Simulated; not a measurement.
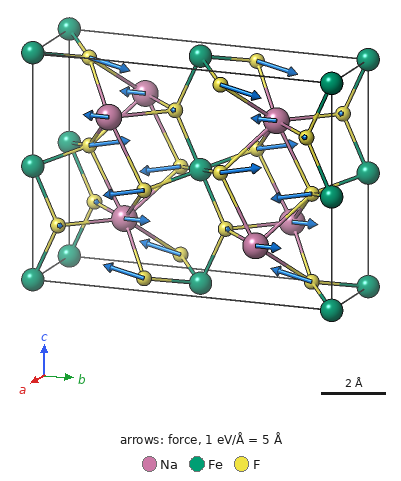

Starting geometry of a crystal of NaFeF$_{3}$ (set up in Cmcm) with the computed forces as blue arrows. A ball-and-stick model of the conventional cell (2 times the calculation's cell), seen slightly off an axis. Lengths and directions refer to the drawn axes.

Computed with an electronic-structure code, DFT PBE+D3(BJ), scalar-relativistic, plane waves, PAW. (plane-wave cutoff 420 eV; k-point mesh 10 × 10 × 4; occupations gaussian; smearing width 0.01 eV; collinear spin; cell and atoms relaxed; force threshold 0.02 eV/Å; at most 70 steps)

Question: What follows when this structure is relaxed?

Answer: It isn't relaxed: the largest force vector, on F atoms, is 0.29 eV/Å. The atoms end up moving mostly along the starting forces (cosine between the two patterns 0.94). The energy falls by 33.8 meV per cell of the calculation in 5 accepted moves (7 points after the start). Largest force component: 0.28 eV/Å at the start, 0.0028 eV/Å at the end. Pressure: 1.17 GPa at the start and 0.02 GPa at the end. The SCF was repeated twice at an unchanged geometry on a basis and grid sized afresh for the cell, which shifted the energy by 0.2 meV per cell of the calculation at most. The largest moves relative to the cell, 0.050 Å, are those of Na atoms. By element the largest moves are Na 0.050 Å, F 0.037 Å. Fe stays in place. The drawn cell changes as follows: a 3.138 → 3.108 Å (−1.0 %), b 10.209 → 10.341 Å (+1.3 %), c 7.459 → 7.421 Å (−0.5 %); the volume changes by −0.2 %. Among the contacts that change: F–Na 2.493 → 2.438 Å, F–Na 2.276 → 2.318 Å, Na–Na 3.138 → 3.108 Å, F–Fe 2.083 → 2.107 Å. Bond angles that change, for instance: Na–F–Na 87.2° → 84.2°, F–Fe–F 82.3° → 85.0°, F–Fe–F 97.7° → 95.0°. The space group stays Cmcm (No. 63). The run may lie on a higher electronic state than the lowest, so the end point isn't shown to be the ground-state structure.

The PBE+D3(BJ) cell relaxation behind this (10 atoms in its input) needed 7.7 min on 2 threads of Arm Neoverse V1, with a peak memory of 1.1 GiB. Command: `dft run input.yaml --threads 2 --pin off --max-ram 5120MiB --backend cpu --events-out ev --progress --plain --runs-dir out`. The host was shared, so the time is rough. The program was a development build.
